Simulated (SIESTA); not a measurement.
# A series of single points on WO3

System: WO3 (P4/nmm, 8 atoms in the cell).
Method: Kohn-Sham DFT of a periodic cell, PBEsol, PseudoDojo 0.4 standard, converted to PSML, no spin polarisation (SIESTA 5.4.2).

The 7 runs differ only in the geometry, by an even scaling of the cell at fixed fractional positions. The structure derives from an entry of the Crystallography Open Database.

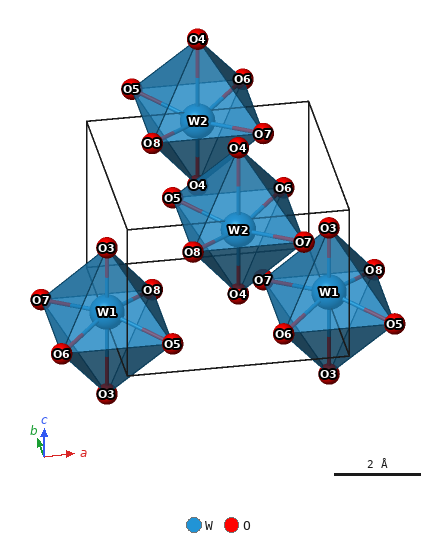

Figure 1. The structure of run 4 (polyhedral view of the cell of the calculation, seen at an oblique angle; polyhedra are completed across the faces of the cell; atoms are numbered from 1 in the order of the input).

**Input of run 4**
```
SystemName                      WO3
SystemLabel                     WO3
NumberOfSpecies                 2
NumberOfAtoms                   8
%block ChemicalSpeciesLabel
  1  74 W
  2   8 O
%endblock ChemicalSpeciesLabel

LatticeConstant                 1.0 Ang
%block LatticeVectors
     5.3031000000     0.0000000000     0.0000000000
     0.0000000000     5.3031000000     0.0000000000
     0.0000000000     0.0000000000     3.9348000000
%endblock LatticeVectors
AtomicCoordinatesFormat         Fractional
%block AtomicCoordinatesAndAtomicSpecies
     0.0000000000     0.5000000000     0.0664000000  1  W
     0.5000000000     0.0000000000     0.9336000000  1  W
     0.0000000000     0.5000000000     0.5060000000  2  O
     0.5000000000     0.0000000000     0.4940000000  2  O
     0.2500000000     0.2500000000     0.0000000000  2  O
     0.7500000000     0.2500000000     0.0000000000  2  O
     0.7500000000     0.7500000000     0.0000000000  2  O
     0.2500000000     0.7500000000     0.0000000000  2  O
%endblock AtomicCoordinatesAndAtomicSpecies

%block kgrid.MonkhorstPack
    4   0   0  0.0
    0   4   0  0.0
    0   0   5  0.0
%endblock kgrid.MonkhorstPack
XC.Functional                   GGA
XC.Authors                      PBEsol
PAO.BasisSize                   DZP
PAO.EnergyShift                 0.003 Ry
Mesh.Cutoff                     800 Ry
OccupationFunction              FD
ElectronicTemperature           0.05 eV
MaxSCFIterations                120
SCF.MustConverge                false
SCF.Mixer.Method                Pulay
SCF.Mixer.Weight                0.25
SCF.Mixer.History               8
SCF.DM.Tolerance                5.0e-05
SCF.H.Tolerance                 1.0e-03 eV
WriteForces                     true
Charge.Mulliken                 end
%block PAO.Basis
  W 5
  n=5 0 2
    3.045 0.000
  n=6 0 2
    7.595 0.000
  n=5 1 2
    3.655 0.000
  n=6 1 1
    7.595
  n=5 2 2
    6.615 0.000
%endblock PAO.Basis
```

Command:
```bash
siesta WO3.fdf > WO3.out 2>&1
```

Run 6 differs from it as follows:
```diff
-     5.3031000000     0.0000000000     0.0000000000
-     0.0000000000     5.3031000000     0.0000000000
-     0.0000000000     0.0000000000     3.9348000000
+     5.3728856344     0.0000000000     0.0000000000
+     0.0000000000     5.3728856344     0.0000000000
+     0.0000000000     0.0000000000     3.9865796222
```

**Results, with one run withheld**

| run | volume per atom (Å³) | free energy per atom, from the lowest run given (meV) | pressure (GPa) | gap on the mesh (eV) |
| --- | --- | --- | --- | --- |
| 1 | 13.002 | 116.81 | 29.28 | 0.33 |
| 2 | 13.279 | 72.36 | 22.31 | 0.32 |
| 3 | 13.556 | 39.37 | 16.05 | 0.30 |
| 4 | 13.832 | 16.57 | 10.43 | 0.29 |
| 5 | 14.109 | 3.02 | 5.36 | 0.27 |
| 6 | 14.386 | ? | ? | ? |
| 7 | 14.662 | 0.00 | −3.29 | 0.24 |

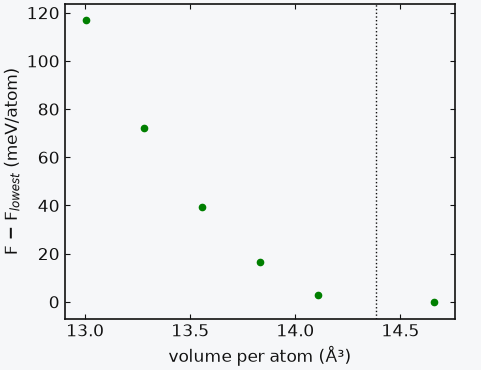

Figure 2. Free energy per atom of the runs given; the dotted line marks run 6.

Estimate the energy of run 6 from the others.

A cubic polynomial in V^(−2/3) (the Birch–Murnaghan form), fitted to the 6 runs given, misses them by at most 0.04 meV per atom. With x = V^(−2/3) − 0.17447 Å⁻², it reads F = 24.504 + 9282.2 x + 8.0606e+05 x² + 7.8801e+05 x³ (meV per atom). At run 6 it gives −2.25 meV per atom, and the run itself gives −2.22. The slope of the fit gives a pressure −dF/dV of 0.79 GPa there, and the run prints 0.80 GPa. The fit has its minimum at 14.437 Å³ per atom, where V d²F/dV² gives 222 GPa. Cell shape and fractional positions are held, so this is the stiffness under even scaling; the relaxed bulk modulus wasn't computed. The gap on the mesh goes, without turning, from 0.33 eV in run 1 to 0.24 eV in run 7; run 6 has 0.25 eV. These are gaps of this functional on this mesh, which can miss the band edges; they aren't the measured gap.

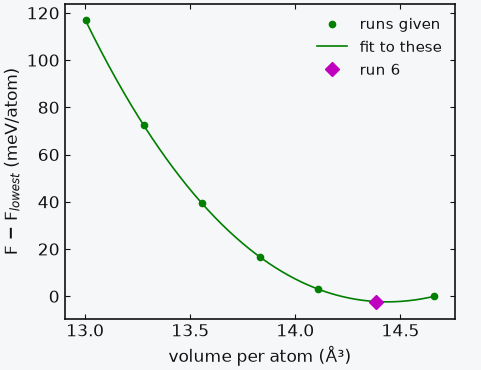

Figure 3. The fit and the withheld run.

**Some lines of the output (run 6)**
```
[...]
outcell: Cell volume (Ang**3)        :    115.0842
stepf: Fermi-Dirac step function
siesta: Etot    =     -6784.047097
siesta: FreeEng =     -6784.047097
        iscf     Eharris(eV)        E_KS(eV)     FreeEng(eV)     dDmax    Ef(eV) dHmax(eV)
siesta: E_KS(eV) =            -6818.1010
siesta: E_KS - E_eggbox =     -6818.1010
siesta: Etot    =     -6818.101011
siesta: FreeEng =     -6818.104123
siesta:         Fermi =      -6.538153
siesta: Cell volume =        115.084182 Ang**3
    Orbital volume contribution        =           3.969039 eV
```

Notes: Points of doubt noted for this run: mulliken charges of long orbitals. Spin–orbit coupling is left out, which matters for W. With a small basis of atomic orbitals these values can differ much from converged plane-wave results.

Cost: 7 timed runs behind this (PBEsol single point; inputs of 8 atoms) took 2.4 to 3.3 min of wall time each (median 2.5 min), on one thread of Intel Xeon Platinum 8375C (Ice Lake). The hosts were shared, so the times are rough.
